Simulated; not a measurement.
Take the following structure.

```cif
data_structure
_symmetry_space_group_name_H-M 'P 63/m m c'
_symmetry_Int_Tables_number 194
_cell_length_a 2.9442
_cell_length_b 2.9442
_cell_length_c 5.6103
_cell_angle_alpha 90.000
_cell_angle_beta 90.000
_cell_angle_gamma 120.000
_cell_volume 42.12
loop_
_atom_site_label
_atom_site_type_symbol
_atom_site_symmetry_multiplicity
_atom_site_Wyckoff_symbol
_atom_site_fract_x
_atom_site_fract_y
_atom_site_fract_z
_atom_site_occupancy
Cd1 Cd 2 c 0.33333 0.66667 0.25000 1
```

Summarise the structure in words.

The element is cadmium. It is primitive hexagonal, space group P6_3/mmc (No. 194). The arrangement is known as hexagonal close-packed (Mg type). The cell holds two atoms.

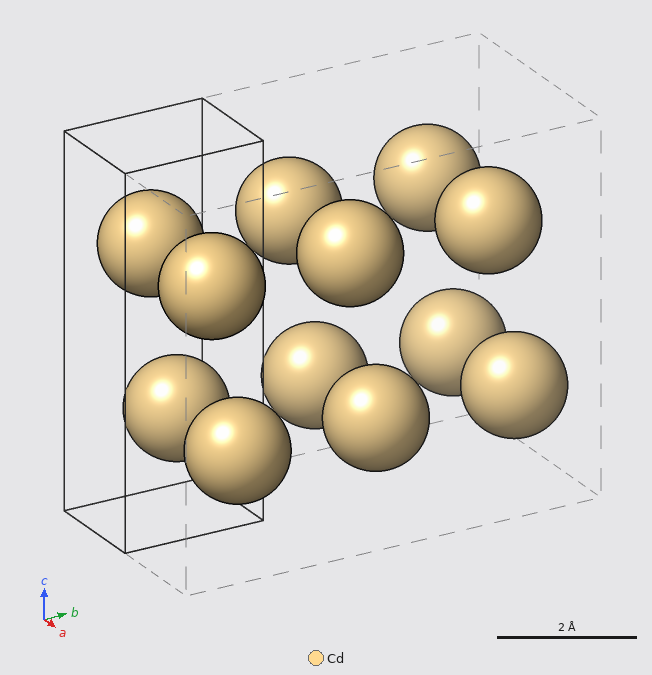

The figure gives a spheres-only picture of the atoms, viewed slightly off an axis. A block of 2×3×1 cells is shown, with one conventional unit cell in solid outline.

The cell started as a structure as deposited in the Crystallography Open Database. Earlier steps of the study, as a rule a relaxation of our own, may have changed the cell and positions, so they can lie some per cent off the listed ones. A calculation with the program used it as input.

Time and hardware: a run of the PBEsol single point behind this (2 atoms in its input) took 13 s (wall time) on one thread of Arm Neoverse V2, with a peak memory of 0.5 GiB. Command: `dft run input.yaml --threads 1 --pin off --max-ram 2560MiB --backend cpu --events-out ev --progress --plain --runs-dir out`. The host was shared, so the time is rough. The program was a development build.
